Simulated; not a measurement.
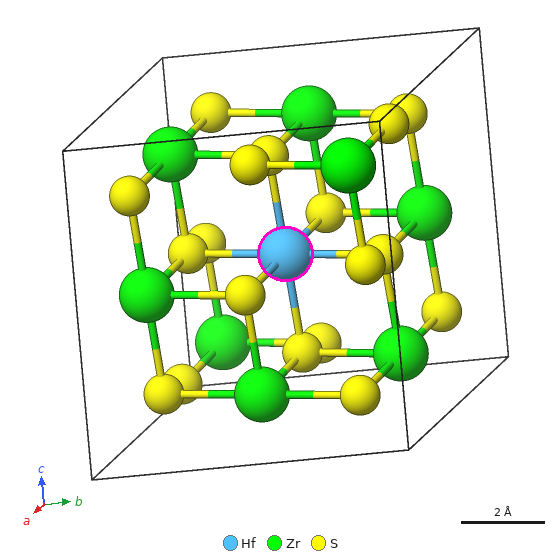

Drawn in the ball-and-stick manner and seen slightly off an axis. The lines enclose the supercell; boundary atoms appear with their images. The host is ZrS₂, in a cell of 27 sites, and the cell is neutral. A ring marks the defect's site.

What defect is present?

Hafnium on a zirconium site (a substitutional impurity). It is bonded to six S in an octahedral arrangement at about 2.6 Å. Some metal-metal contacts may not be counted.

The atoms were relaxed in the host's cell with the program, DFT PBE, scalar-relativistic, plane waves, PAW.

Timing: the PBE relaxation behind this (27 atoms in its input) needed 2 min of wall time on 4 threads of Arm Neoverse V1, with a peak memory of 2.1 GiB. The machine was shared, so the time is rough. The program was a development build.
